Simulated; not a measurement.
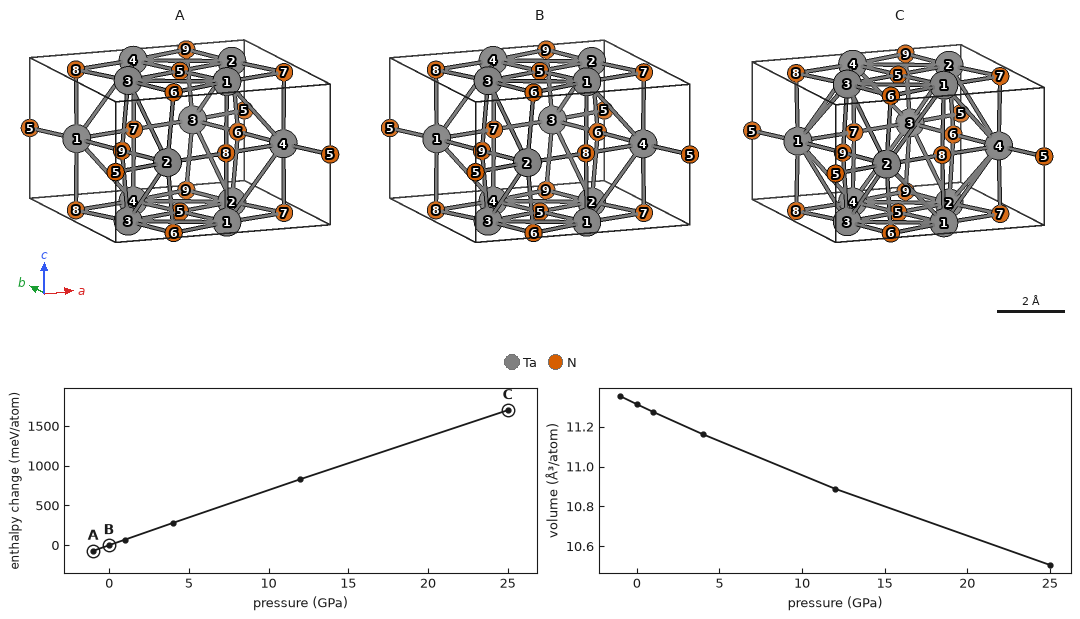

Members of a series of calculations on solid Ta₄N₅ (set up in I4/m), marked on the first curve. Style: ball-and-stick. Shown: the conventional cell (2 times the calculation's cell), slightly off an axis. Lengths and directions refer to the drawn axes.

The calculation used DFT PBE, scalar-relativistic, plane waves, PAW. Set-up: plane-wave cutoff 420 eV; k-point mesh 10 × 10 × 10; occupations gaussian; smearing width 0.1 eV; no spin polarisation.

### Describe the series.

The structure is relaxed at several pressures. A (pressure −1.0 GPa): enthalpy change −70.7 meV/atom, volume 11.35 Å³ per atom. B (pressure 0.0 GPa): enthalpy change 0.0 meV/atom, volume 11.31 Å³ per atom. C (pressure 25.0 GPa): enthalpy change 1698 meV/atom, volume 10.51 Å³ per atom. The rest compares A with C. Cell: a = b 6.901 → 6.709 Å (−2.8 %), c 4.292 → 4.201 Å (−2.1 %). Volume −7.5 %. Near-neighbour distances before and after: Ta–Ta 3.180 → 3.087 Å, N–Ta 2.212 → 2.142 Å, Ta–Ta 2.952 → 2.887 Å.

Cost: 6 of the runs behind this (inputs of 9 atoms) needed 1.8 to 3.4 min of wall time each (median 2 min), on 2 threads of Intel Xeon Platinum 8259CL (Skylake/Cascade Lake). For example: PBE cell relaxation, 3.4 min. The hosts were shared with other jobs. The program was a development build.
